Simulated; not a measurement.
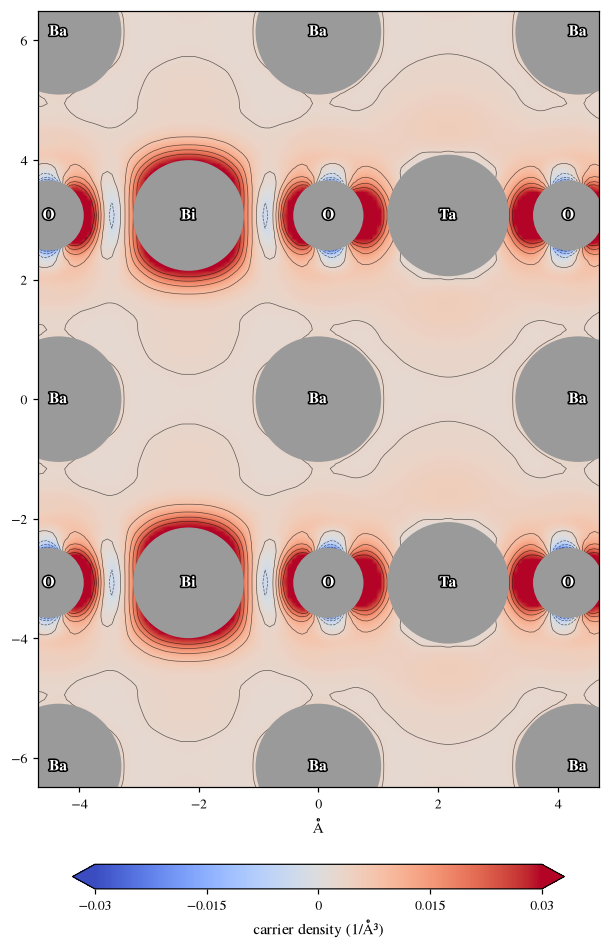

Figure. Ba₂TaBiO₆. Where the hole sits when 0.25 electron is taken from the 10-atom cell of the calculation (uniform compensating background, atoms fixed); the change of density for each carrier, counted positive where the carrier is: a map on the (101) plane of the conventional cell, with grey discs over the atomic cores. Cores are masked to 1.0 Å (Ba), 1.0 Å (Ta), 0.9 Å (Bi) and 0.6 Å (O).

Space group Fm-3m. The cell comes from a database of computed structures, not from a measurement.

These are results of an electronic-structure code, DFT PBE, scalar-relativistic, plane waves, PAW, not measurements.

Core electrons are frozen (PAW), so the fields are smoothed inside the atomic spheres.

Q: Where does the doped charge go?

A: Summed over atomic cells sized by the Bader volumes, the hole divides as O about 60 %, Ba about 20 %, Bi about 15 % and Ta little; these cells fill 30 % (Ba), under 10 % (Ta), 10 % (Bi) and 55 % (O) of the volume, so no element is strongly preferred.
Over the whole cell, outside the cores, it is densest at the edge of the masked core of O.
Screening moves a further 0.1 e the other way for each carrier.
These are shares of the net change, screening included; the states that take the carrier can be more concentrated.

Run times: 110 s (hole) and 100 s (base cell), on 2 threads of Intel(R) Xeon(R) Processor @ 2.50GHz (Skylake/Cascade Lake), with other jobs on the host.
